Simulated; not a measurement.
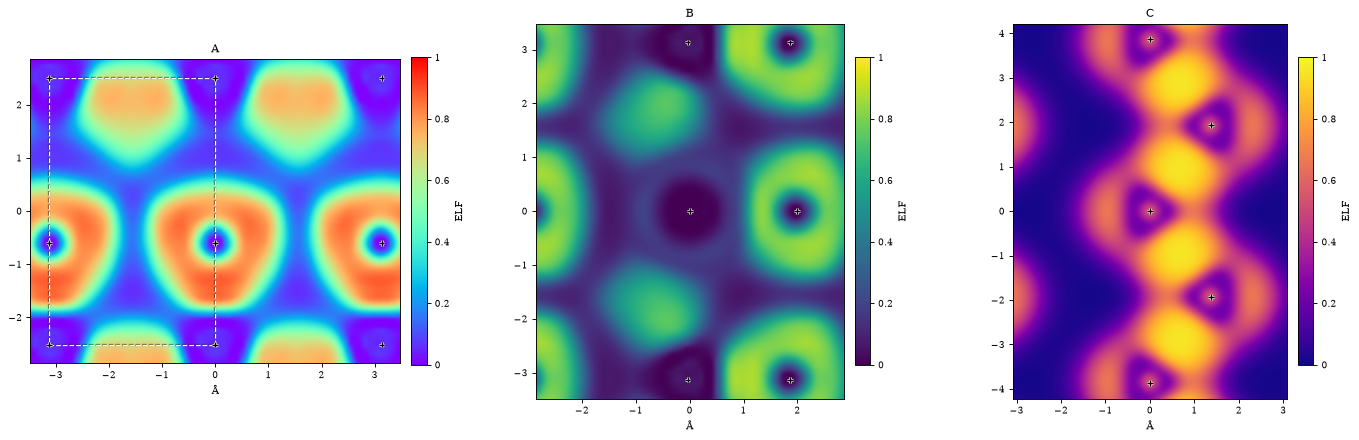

The electron localisation function of 3 systems, each on a plane through atoms (crosses mark nuclei in the plane).

All numbers below come from an electronic-structure code, DFT PBE, scalar-relativistic, plane waves, PAW.

System 1: Si, the (101) plane of the conventional cell. Space group Fd-3m.

```yaml
crystal:
  lattice:
    - [5.46968, 0.00000, 0.00000]
    - [0.00000, 5.46968, 0.00000]
    - [0.00000, 0.00000, 5.46968]
  atoms:
    - { symbol: Si, position: [0.25000, 0.25000, 0.25000] }
    - { symbol: Si, position: [0.75000, 0.75000, 0.25000] }
    - { symbol: Si, position: [0.75000, 0.25000, 0.75000] }
    - { symbol: Si, position: [0.25000, 0.75000, 0.75000] }
    - { symbol: Si, position: [0.00000, 0.00000, 0.00000] }
    - { symbol: Si, position: [0.50000, 0.50000, 0.00000] }
    - { symbol: Si, position: [0.50000, 0.00000, 0.50000] }
    - { symbol: Si, position: [0.00000, 0.50000, 0.50000] }
```

System 2: AlN, the (100) plane of the conventional cell. Space group P6₃mc.

```cif
data_structure
_symmetry_space_group_name_H-M 'P 1'
_symmetry_Int_Tables_number 1
_cell_length_a 3.1302
_cell_length_b 3.1302
_cell_length_c 5.0180
_cell_angle_alpha 90.000
_cell_angle_beta 90.000
_cell_angle_gamma 120.000
_cell_volume 42.58
loop_
_atom_site_label
_atom_site_type_symbol
_atom_site_fract_x
_atom_site_fract_y
_atom_site_fract_z
_atom_site_occupancy
Al1 Al 0.33333 0.66667 0.99923 1
Al2 Al 0.66667 0.33333 0.49923 1
N1 N 0.33333 0.66667 0.38077 1
N2 N 0.66667 0.33333 0.88077 1
```

System 3: Al7ZnN8 (cell with a defect), the (001) plane of the calculation cell. Spin-polarised.

```yaml
crystal:
  lattice:
    - [0.00000, 0.00000, 5.01796]
    - [-3.13025, 5.42174, 0.00000]
    - [-3.13025, -5.42174, 0.00000]
  atoms:
    - { symbol: Zn, position: [0.00586, 0.16648, 0.33543] }
    - { symbol: Al, position: [0.99817, 0.66813, 0.33819] }
    - { symbol: Al, position: [0.99826, 0.16385, 0.83400] }
    - { symbol: Al, position: [0.99823, 0.66810, 0.83402] }
    - { symbol: Al, position: [0.49556, 0.83184, 0.16800] }
    - { symbol: Al, position: [0.49556, 0.33408, 0.16803] }
    - { symbol: Al, position: [0.49572, 0.83330, 0.66870] }
    - { symbol: Al, position: [0.49565, 0.33408, 0.67021] }
    - { symbol: N, position: [0.40184, 0.16667, 0.33544] }
    - { symbol: N, position: [0.37628, 0.66725, 0.33662] }
    - { symbol: N, position: [0.37640, 0.16547, 0.83484] }
    - { symbol: N, position: [0.37632, 0.66726, 0.83476] }
    - { symbol: N, position: [0.87218, 0.81614, 0.16011] }
    - { symbol: N, position: [0.87217, 0.34191, 0.16015] }
    - { symbol: N, position: [0.87667, 0.83334, 0.66876] }
    - { symbol: N, position: [0.87228, 0.34197, 0.68594] }
```

Match each panel to its system.

Answer. Panel A is system 2, AlN: the plane holds Al and N. Al–N (1.91 Å): the ELF peaks at about 0.90 in the valence shell of N, 0.7 Å from its nucleus, and is about 0.85 at the midpoint. Panel B is system 3, Al7ZnN8: the plane holds Zn, Al and N. Al–N (1.90 Å): the ELF peaks at about 0.90 in the valence shell of N, 0.7 Å from its nucleus, and is about 0.85 at the midpoint. Panel C is system 1, Si: the plane holds Si. Si–Si (2.37 Å): the ELF peaks at about 0.95 between the atoms (a shared electron pair).

Wall times: PBE relaxation (16 atoms), 10 s on 2 threads; PBE cell relaxation (2 runs, 2 to 4 atoms), 1.9 to 24 s each on 1 to 2 threads. They ran on various AMD EPYC and Arm Neoverse processors. Launch command of the longest: `dft run input.yaml --threads 1 --pin off --max-ram 2560MiB --backend cpu --events-out ev --progress --plain --runs-dir out`. This isn't a like-for-like benchmark. The hosts were shared, and the program was a development build.
